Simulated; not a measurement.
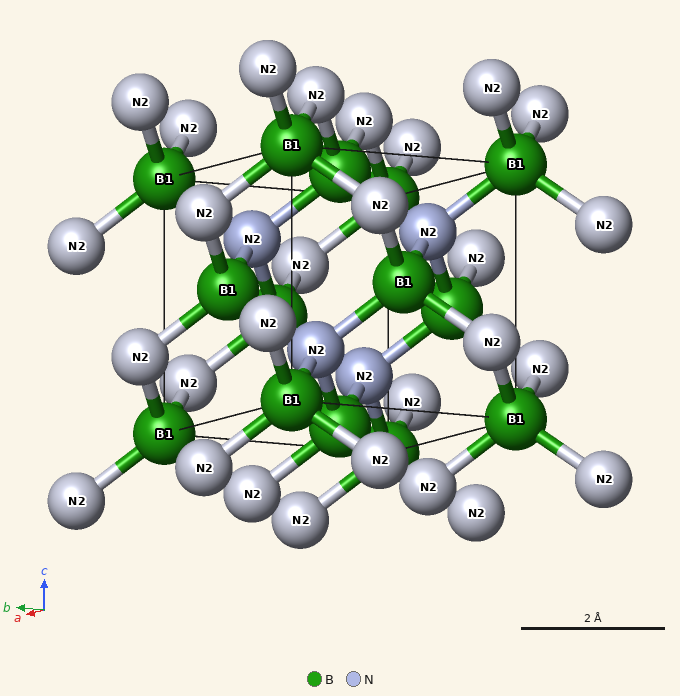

Figure 1. The input geometry (ball-and-stick view of the cell 4 times as large as that of the calculation, set on its symmetry axes, seen at an oblique angle; neighbours outside the cell are drawn fainter; atoms are numbered from 1 in the order of the input). Near neighbours in the crystal (not all of them lie inside the picture): B has 4 N at 1.57 Å; N has 4 B at 1.57 Å.

## BN (charge −6): single-point calculation

System: BN (F-43m, 2 atoms in the cell, total charge −6).
Method: DFT, PBE, plane waves, PAW, no spin polarisation.

The structure was made by swapping elements on the sites of another compound; it need not be a known phase. Some settings of this run were made unusual or wrong on purpose. Figures and captions count atoms from 1; the log counts them from 0 in places.

The input:
```yaml
crystal:
  lattice:
    - [0.0, 1.8123376925, 1.8123376925]
    - [1.8123376925, 0.0, 1.8123376925]
    - [1.8123376925, 1.8123376925, 0.0]
  atoms:
    - { symbol: B, position: [0.0, 0.0, 0.0] }
    - { symbol: "N", position: [0.25, 0.25, 0.25] }
basis:
  ecutwfc: 420
kpoints:
  mp_grid: { grid: [12, 12, 12] }
hamiltonian:
  xc: pbe
scf:
  occupations: { method: gaussian, width: 0.02 }
  max_iter: 80
output:
  forces: true
  eigenvalues: true
  stress: true
total_charge: -6
```

Hardware: 1 thread of Intel Xeon @ 2.90GHz (Ice Lake), 192 GiB of memory available, shared host.

Command:
```bash
dft run input.yaml --threads 1 --pin off --max-ram 2560MiB --backend cpu --events-out ev --progress --plain --runs-dir out
```

The program's output:
```
Engine: dft, x86_64-unknown-linux-gnu
Pseudopotentials: kind: paw
Pseudopotential: B, paw, valence charge 3, recommended cutoff 420 eV (normal), B.paw
Pseudopotential: N, paw, valence charge 5, recommended cutoff 420 eV (normal), N.paw
Functional definition: PBE
  parameter kappa = 0.804
  parameter beta = 0.06672455060314922
  exchange = pbe_x(kappa = kappa, mu = beta*pi^2/3)
  correlation = pbe_c(beta = beta)
Crystal: 2 atoms, lattice volume = 11.905 Å³
Basis set: ecut = 420 eV, 259 PW (Γ), exchange–correlation on 36×36×36 points (8 copies of the dense FFT grid, shifted against one another)
Bands: 11, of which v1, the nominal top of the filled ones, is band 7 counted from 1 (6 counted from 0)
Symmetry: 24 space group operations
Space group: F-43m (ITA 216), of the structure as read, at distance tolerance 2.3e-5 Å
k-points: 72 of 1728 (time reversal used)
Non-local potential: B, projectors of the file, l = 0: 2, l = 1: 2, l = 2: 1
Non-local potential: N, projectors of the file, l = 0: 2, l = 1: 2, l = 2: 1
PAW form: soft (Blöchl's): semilocal exchange-correlation on the pseudo side does not see the compensation charge
PAW one-centre angular grid: B, 110 points (default); XC on 64 Gauss nodes
PAW one-centre angular grid: N, 110 points (default); XC on 64 Gauss nodes
Initial density: superposition of atomic densities (neutral atoms scaled as one to the charged cell's electrons: chi_scale 0, normalization atom), corrected by the library's trained network
Initial wavefunctions: pseudopotential atomic-orbital guess
Functional: x = pbe(κ = 0.804, μ = 0.2195149727645171), c = pbe(β = 0.06672455060314922)
SCF iter   1: F=—  HF=-459.173421 eV  |F-HF|=—  |Δ(HF+E_count)|=         —  Δρ=1.02e0  dr2=1.10e2  ethr=1.77e-3  ⟨swp⟩=4.0  Hψ=4112  notcnv=0
preconditioner: auto → none  [insulator: Δε(μ)=0.158 eV  Ē_g=21.549 eV  σ=0.020 eV  W_gap=1.00  n_scr=0 (ndim 8)  ℏωp=40.3 eV  f_vac=0.000  D(μ)=0.00/eV (n_scr^D=0)  ε∞_Penn≈4.5]
SCF iter   2: F=—  HF=-418.203933 eV  |F-HF|=—  |Δ(HF+E_count)|=    4.10e1  Δρ=2.21e-1  dr2=3.14e0  ethr=1.77e-3  ⟨swp⟩=4.8  Hψ=3749  notcnv=0  defer=21
SCF iter   3: F=—  HF=-417.413792 eV  |F-HF|=—  |Δ(HF+E_count)|=   7.90e-1  Δρ=5.52e-2  dr2=1.49e-1  ethr=1.77e-3  ⟨swp⟩=3.0  Hψ=2255  notcnv=0  defer=22
SCF iter   4: F=—  HF=-417.457970 eV  |F-HF|=—  |Δ(HF+E_count)|=   4.42e-2  Δρ=1.64e-2  dr2=1.23e-2  ethr=1.07e-3  ⟨swp⟩=2.5  Hψ=1525  notcnv=0  defer=23
SCF iter   5: F=—  HF=-417.459285 eV  |F-HF|=—  |Δ(HF+E_count)|=   1.31e-3  Δρ=2.12e-3  dr2=2.79e-4  ethr=8.75e-5  ⟨swp⟩=2.1  Hψ=1517  notcnv=0  defer=23
SCF iter   6: F=—  HF=-417.459196 eV  |F-HF|=—  |Δ(HF+E_count)|=   8.87e-5  Δρ=2.68e-4  dr2=4.33e-6  ethr=1.99e-6  ⟨swp⟩=2.3  Hψ=1333  notcnv=0  defer=23
SCF iter   7: F=—  HF=-417.459199 eV  |F-HF|=—  |Δ(HF+E_count)|=   2.63e-6  Δρ=8.17e-5  dr2=4.55e-7  ethr=3.09e-8  ⟨swp⟩=2.3  Hψ=1262  notcnv=0  defer=23
SCF iter   8: F=-417.459199 eV  HF=-417.459199 eV  |F-HF|=1.14e-8  |Δ(HF+E_count)|=   1.31e-7  Δρ=1.44e-5  dr2=1.24e-8  ethr=7.14e-10  ⟨swp⟩=6.2  Hψ=4095  notcnv=0
SCF 1 converged in 8 iterations: F = -417.459199 eV  dr2 = 1.24e-8
  greatest PAW one-centre occupation: 0.923 electrons in one spin orbital (limit 2), on the N atom at site 1 (counted from 0), in its partial waves of l = 0
SCF converged after 8 iterations
Free energy (F): -417.459199 eV
Harris-Foulkes:  -417.459199 eV  (|F-HF|=1.14e-8)
Internal energy: -417.458820 eV  (E = F + TS)
E sigma→0 (E₀):  -417.459009 eV
Entropy (-TS):   -0.000379 eV (-0.189 meV/atom)
Fermi energy:    24.048891 eV
--- Per-component energies (eV) ---
  E_band       = 132.560642
  E_kinetic    = 385.053347
  E_local      = -195.045797  (includes V_loc(G=0)·N_el)
  E_nonlocal   = 86.043018
  E_hartree    = 58.552604
  E_xc         = -179.666868
  E_vxc        = -228.765549  (∫ρ·V_xc dr)
  E_paw        = -214.967231  (= ΣΔE_a)
  E_vpaw       = -31.828033  (= ΣTr[D̂ρ^β])
  E_aug_tail   = 0.000116  (compensation charges beyond the density's cutoff)
  E_ewald      = -357.428010
  E_smearing   = -0.000379  (= −TS)
  E_closure    = -0.000000  (closes the sum)
  E_deformation_potential = -123.696851  (in the stress; not in F)
  Σ components = -417.459199   (vs F -417.459199, Δ=0.00e0)
--- Forces (eV/Å), atoms counted from 1 ---
  atom   1  B     -0.00000000    -0.00000000     0.00000000
  atom   2  N     -0.00000000     0.00000000    -0.00000000
  max |Σ_I F_I| component: 7.77e-16 eV/Å
--- Stress (GPa, compression-positive) ---
      165.976929       0.000000      -0.000000
        0.000000     165.976929       0.000000
       -0.000000       0.000000     165.976929
  P = ⅓ Tr σ = 165.9769 GPa (1659.769 kbar)
--- Band table (eV; the first three rows and the last of 72) ---
  k-point 0: bands = ["-11.2958", "10.4839", "10.4839", "10.4839", "18.3924", "18.3924", "18.3924", "18.8695", "31.3408", "34.6838", "34.6838"]
  k-point 1: bands = ["-11.1141", "9.3264", "10.2682", "10.2682", "18.2809", "18.7124", "18.7124", "19.9340", "30.8628", "32.5448", "32.5448"]
  k-point 2: bands = ["-10.5736", "6.8305", "9.7605", "9.7605", "18.3697", "19.4059", "19.4059", "21.6307", "30.0747", "30.9812", "30.9812"]
  k-point 71: bands = ["-4.4588", "1.8790", "2.0533", "2.5253", "18.1447", "22.1515", "22.7203", "24.7333", "29.3772", "35.7009", "36.8885"]
```

Outcome:

| quantity | value |
| --- | --- |
| outcome | converged |
| space group (tolerance 0.01 Å) | F-43m (216) |
| electrons treated | 14 |
| free energy | −417.4592 eV |
| Fermi energy | 24.049 eV |
| gap on the k-point mesh | none (metallic) |
| pressure | 165.98 GPa |
| largest force (length of the vector) | under 0.001 eV/Å |
| wall time | 1.4 s |
| peak memory | 0.32 GiB |

What went wrong:

A setting was made wrong on purpose: a charge that the system can't hold (`total_charge`). So large a charge makes the cell unphysical, and its energy depends on the uniform background. The program still converged; that alone doesn't make its numbers results for the intended system.
